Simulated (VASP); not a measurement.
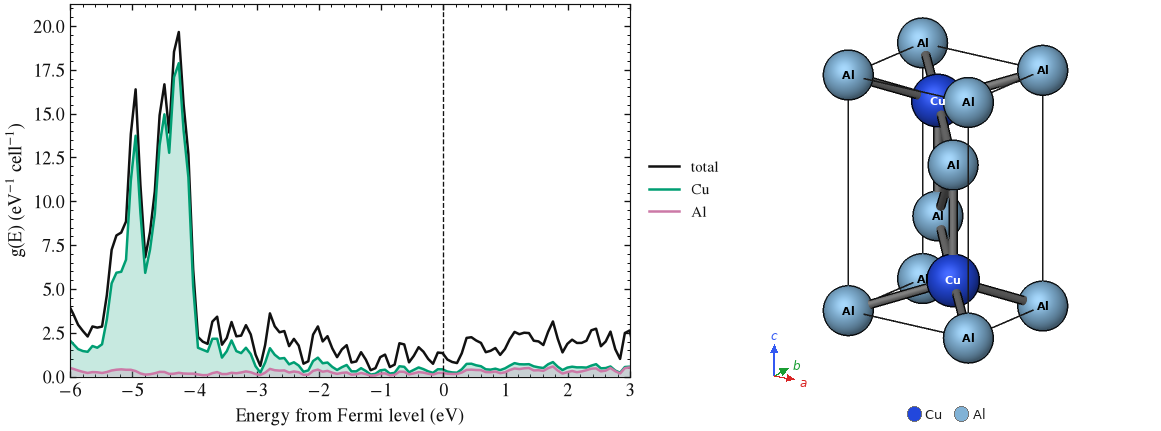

Density of states, beside the structure. Energies are counted from the Fermi level. The partial curves are projected inside the PAW spheres; the rest of the total lies in parts that aren't drawn and between the spheres.

The material is Cu₂Al₃, space group P-3m1, 5 atoms in the cell; a = 4.092 Å, c = 4.993 Å (hexagonal axes).

Method: optB86b-vdW, VASP PAW PBE potentials, release 64 (Cu, Al), no spin polarisation, no spin-orbit coupling, 8×8×6 k mesh in the self-consistent step, 520 eV cutoff, Methfessel-Paxton smearing of 0.1 eV (VASP 6.6.1).

Question: Metal or insulator, and how many states lie at the Fermi level?

Answer: It is a metal. The density of states at the Fermi level is about 1 per eV and cell (mean within 0.25 eV), or 0.2 per atom.

Question: What carries the states at the Fermi level?

Answer: By projected weight, the states within 0.3 eV of the Fermi level are Cu (64 %) and Al (36 %).

The density of states comes from the program's own step for it, whose mesh and broadening can differ from those of the self-consistent step. The PAW data sets were made with another functional. The cell comes from a database of computed structures, and whether it is the stable form of this composition wasn't checked.

The VASP run behind this (5 atoms in its input) took 89 s (wall time) on one MPI rank of Intel Xeon 6975P-C (Granite Rapids). The host was shared with other jobs.
